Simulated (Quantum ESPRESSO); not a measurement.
System: SnO₂ (space group R-3m).

How it was computed, with Quantum ESPRESSO 7.5: plane-wave DFT, no spin polarisation; energies at scaled volumes of the given cell, shape and fractions fixed, counted from the fit's minimum, third-order Birch-Murnaghan fit. All runs: no spin polarisation.

occupations Fermi–Dirac; smearing width 0.05 eV.

Settings that differ: r2SCAN: density cutoff 4790 eV, wave cutoff 1200 eV, k mesh 4×4×4, potentials SG15-PBE-1.2; PBEsol: density cutoff 7400 eV, wave cutoff 925 eV, k mesh 10×10×10, potentials GBRV-1.5-PBEsol.

Describe the result: the energy against volume, with one curve for each functional. The cases: r2SCAN; PBEsol.

The fitted equilibrium volumes, smallest first, are r2SCAN 13.861, PBEsol 14.013 Å³/atom. The fitted bulk moduli, smallest first, are PBEsol 156.5, r2SCAN 167.2 GPa.

r2SCAN:
```
volume (Å³/atom)  energy (meV/atom)
           13.63               2.15
           13.92               0.11
           14.21               4.26
           14.50              13.88
           14.79              28.36
           15.08              47.14
           15.37              69.70
```

PBEsol:
```
volume (Å³/atom)  energy (meV/atom)
           13.63               5.52
           13.92               0.34
           14.21               1.26
           14.50               7.60
           14.79              18.75
           15.08              34.17
           15.37              53.35
```

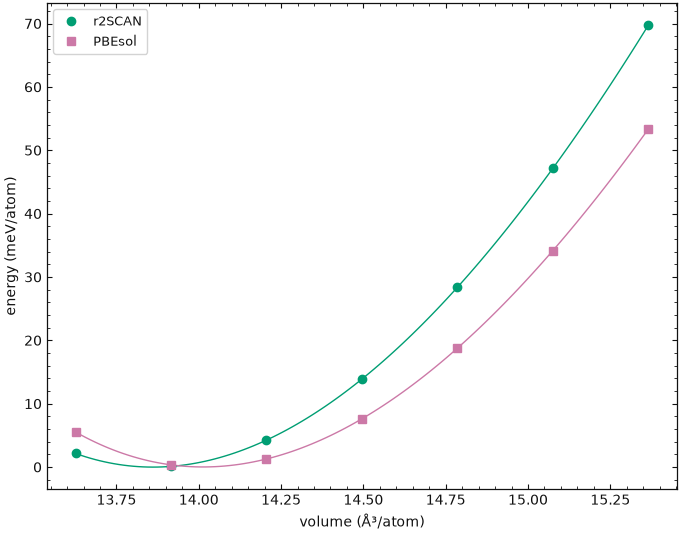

Caveats: coarse k mesh (r2SCAN); potentials made for another functional (r2SCAN); the atomic fractions, and in a volume scan the shape, are frozen while scaling, which makes layered, chain and framework solids too stiff.

Wall times with 3 atoms in the input: PBEsol single point (7 runs), 88 s to 1.7 min each; r2SCAN single point (7 runs), 2.1 to 2.5 min each; PBEsol equation of state, 11 min; r2SCAN equation of state, 16 min. They ran on 2 MPI ranks of Intel Xeon Platinum 8488C (Sapphire Rapids). Launch command: `OMP_NUM_THREADS=1 mpirun -n 2 pw.x -nk 2 -in pw.in > pw.out`. This isn't a like-for-like benchmark. The hosts were shared with other jobs, which can slow a run.
